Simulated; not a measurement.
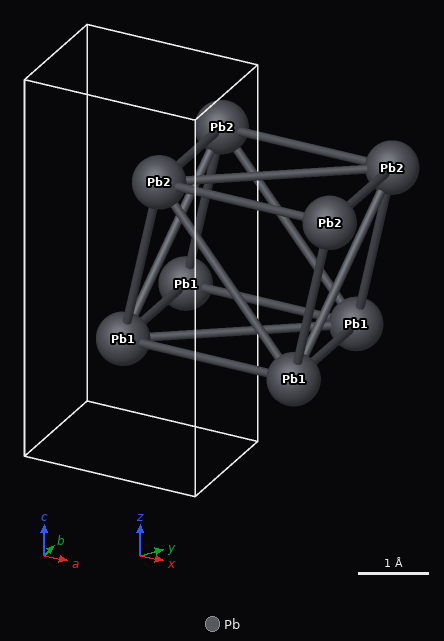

Energy scan for a crystal of Pb (P6_3/mmc), in which the cell is strained equally along x and y and separately along z, with the atoms kept at their fractional coordinates. x, y and z are the Cartesian axes of the input. The picture shows the reference cell. A ball-and-stick model of the cell of the calculation, repeated 2 × 2 × 1 with one cell outlined, seen slightly off an axis.

These are results of DFT PBEsol, scalar-relativistic, plane waves, PAW, not measurements. Settings: plane-wave cutoff 420 eV; k-point mesh 18 × 18 × 10; occupations gaussian; smearing width 0.15 eV; no spin polarisation. Energies (free energies at the smearing named) are counted from the cell as listed in its source, which wasn't relaxed.

```
Pb
1.0
     3.48000    0.00000    0.00000
    -1.74000    3.01377    0.00000
     0.00000    0.00000    5.59000
Pb
2
Direct
  0.33333 0.66667 0.25000
  0.66667 0.33333 0.75000
```

What energies does the calculation give on a grid with rows −0.030, −0.015, 0.000, 0.015, 0.030 and columns −0.030, −0.015, 0.000, 0.015, 0.030 (strain along x and y; strain along z)?

Rows: strain along x and y; columns: strain along z; values in meV/atom.

|  | −0.030 | −0.015 | 0.000 | 0.015 | 0.030 |
| --- | --- | --- | --- | --- | --- |
| −0.030 | 58.6 | 39.1 | 24.3 | 14.3 | 8.5 |
| −0.015 | 33.4 | 18.0 | 6.6 | −0.5 | −3.7 |
| 0.000 | 19.5 | 8.0 | 0.0 | −4.3 | −5.0 |
| 0.015 | 14.8 | 7.4 | 2.7 | 1.1 | 2.8 |
| 0.030 | 17.8 | 14.2 | 12.9 | 14.2 | 18.2 |

In pairs of (strain along x and y; strain along z): the lowest computed point lies at (0.000, 0.030) (−5.0 meV/atom), the highest at (−0.030, −0.030) (58.6 meV/atom). It lies on the edge of the grid, so the true minimum may be outside the range scanned. The pressure runs from −2.8 GPa at (0.030, 0.030) to 6.9 GPa at (−0.030, −0.030).

As a map, interpolated between the computed points (dots):

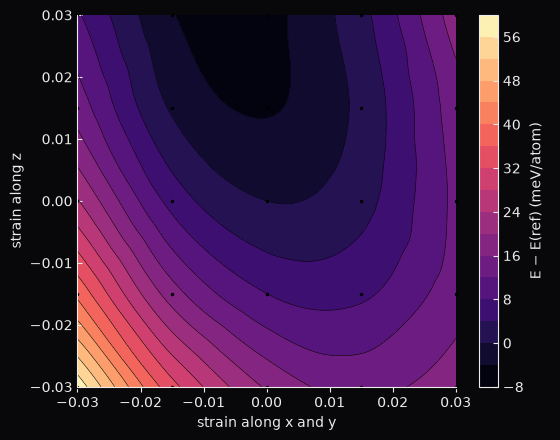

Time and hardware: 22 of the runs behind this (PBEsol single point; inputs of 2 atoms) needed 11 to 20 s of wall time each (median 12 s), on one thread of Arm Neoverse V1. Launch command: `dft run input.yaml --threads 1 --pin off --max-ram 2560MiB --backend cpu --events-out ev --progress --plain --runs-dir out`. The hosts were shared with other jobs. The program was a development build.
